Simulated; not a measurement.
TaP

The calculation's input:

```
crystal:
  lattice:
    - [-1.6650001274, 1.6650001274, 5.6950004359]
    - [1.6650001274, -1.6650001274, 5.6950004359]
    - [1.6650001274, 1.6650001274, -5.6950004359]
  atoms:
    - { symbol: Ta, position: [0.0, 0.0, 0.0] }
    - { symbol: Ta, position: [0.75, 0.25, 0.5] }
    - { symbol: P, position: [0.5, 0.5, 0.0] }
    - { symbol: P, position: [0.25, 0.75, 0.5] }
basis:
  ecutwfc: 420
  ecutrho_ratio: 4
kpoints:
  mp_grid: { grid: [14, 14, 14] }
hamiltonian:
  xc: pbe
scf:
  occupations: { method: gaussian, width: 0.05 }
output:
  forces: true
  stress: true
  eigenvalues: true
  eigenstates:
    nscf_kmesh: { grid: [18, 18, 18] }
    de_dk: true
    e_range: [-2.5, 2.5]
  write_density: true
  write_potential: true
  elf: true
  volumetric_format: npy
```

Launched as:

```sh
dft run input.yaml --threads 4 --pin off --max-ram 9216MiB --backend cpu --events-out ev --progress --plain --runs-dir out
```

Below, planes, directions and counts refer to the conventional cell (a = 3.33 Å, b = 3.33 Å, c = 11.39 Å, α = 90.00°, β = 90.00°, γ = 90.00°).

Space group I4₁/amd; started from the TaP prototype; computed pressure about 19 GPa in this cell.

All numbers below come from an electronic-structure code, DFT PBE, scalar-relativistic, plane waves, PAW.

The density is the valence pseudo-density of a PAW calculation; it isn't the true density close to the nuclei.

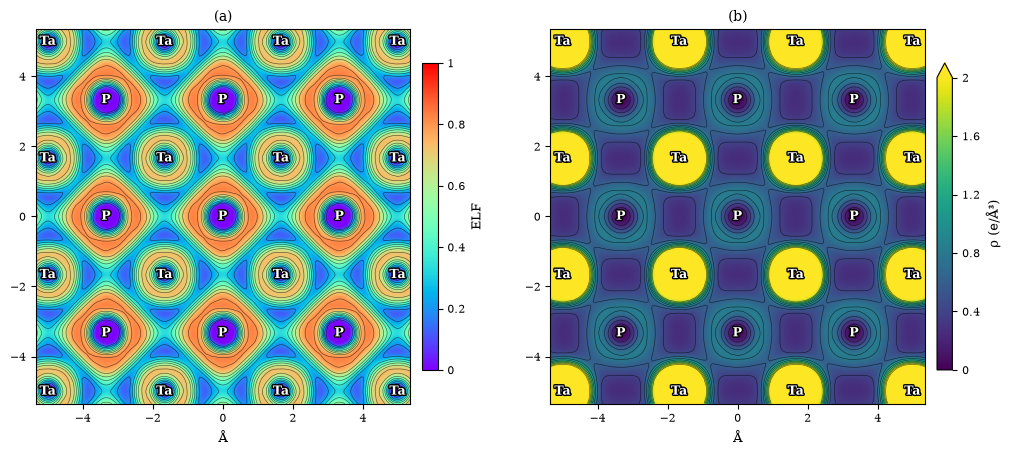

Figure 1. (a) ELF; (b) valence charge density (pseudo) on the (001) plane of the conventional cell.

### What does the map show?

- The section cuts through Ta and P sites.
- Ta–P (2.35 Å): ρ is about 0.61 e/Å³ halfway; the ELF peaks at about 0.80 in the valence shell of P, 0.8 Å from its nucleus, and is about 0.40 at the midpoint.
- Between the atoms the lowest density in this plane is 0.26 e/Å³.
- The features right at Ta lie inside the PAW spheres, where the map follows smoothed inner orbitals and isn't to be read closely.

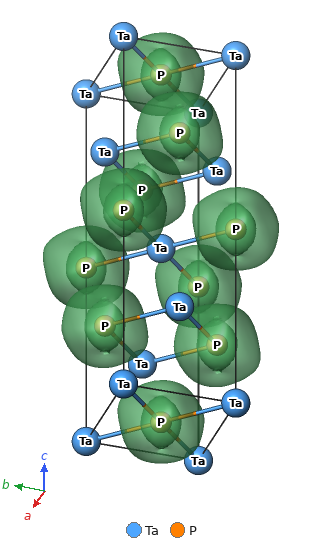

Figure 2. Isosurface of the ELF at 0.6 (green), seen at an oblique angle. Only the valence region is drawn (cores and ρ < 0.01 e/Å³ removed). Sticks mark near contacts.

### Describe the localisation domains.

The ELF exceeds this value in four regions wrapped around P (the valence shell of each), counted in one cell of 8 atoms. Any copies at cell faces, edges or corners count once.

### Metal or insulator at this level of theory?

It has no gap at the Fermi level in this calculation.

Timing: the PBE single point behind this (4 atoms in its input) took 17 s (wall time) on 4 threads of Arm Neoverse V1, with a peak memory of 0.75 GiB. The host was shared with other jobs. The program was a development build.
